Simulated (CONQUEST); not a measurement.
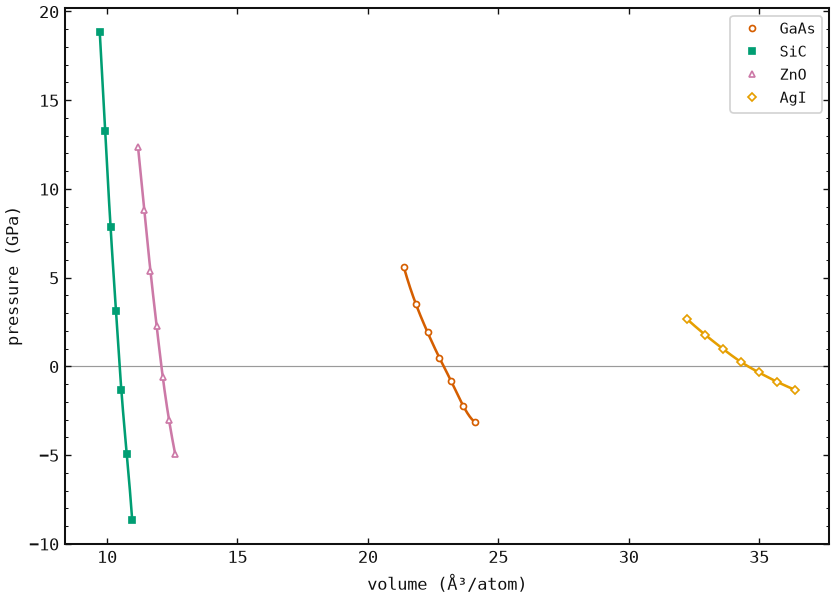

Figure. Pressure against volume, with one curve for each compound, for AgI, GaAs, SiC and ZnO (all in space group P6_3mc (No. 186)).

Settings that differ: GaAs: k mesh 6×4×4; SiC: k mesh 7×5×4; ZnO: k mesh 8×5×5; AgI: k mesh 6×4×4.

The fitted equilibrium volumes, smallest first, are SiC 10.487, ZnO 12.089, GaAs 22.897, AgI 34.619 Å³/atom. The fitted bulk moduli, smallest first, are AgI 30.8, GaAs 69.5, ZnO 134.8, SiC 211.9 GPa. For GaAs, the pressure falls from 5.59 GPa at volume 21.38 Å³/atom to −3.14 GPa at 24.11 Å³/atom, and changes sign near 22.91 Å³/atom. For SiC, the pressure falls from 18.82 GPa at volume 9.72 Å³/atom to −8.63 GPa at 10.96 Å³/atom, and changes sign near 10.49 Å³/atom. For ZnO, the pressure falls from 12.38 GPa at volume 11.19 Å³/atom to −4.96 GPa at 12.61 Å³/atom, and changes sign near 12.09 Å³/atom.

Computed with CONQUEST 1.3: DFT in numerical atomic orbitals with pseudopotentials, no spin polarisation; energies at scaled volumes of the given cell, shape and fractions fixed, counted from the fit's minimum, third-order Birch-Murnaghan fit. Level: PBEsol.

occupations Fermi–Dirac; smearing width 0.05 eV; potentials PseudoDojo NC PBEsol.

Keep in mind: the atomic fractions, and in a volume scan the shape, are frozen while scaling, which makes layered, chain and framework solids too stiff.

Timing: 4 timed runs behind this (PBEsol equation of state) took 6.1 to 12 min of wall time each, on one thread of various Intel Xeon processors. The hosts were shared, so the times are rough.
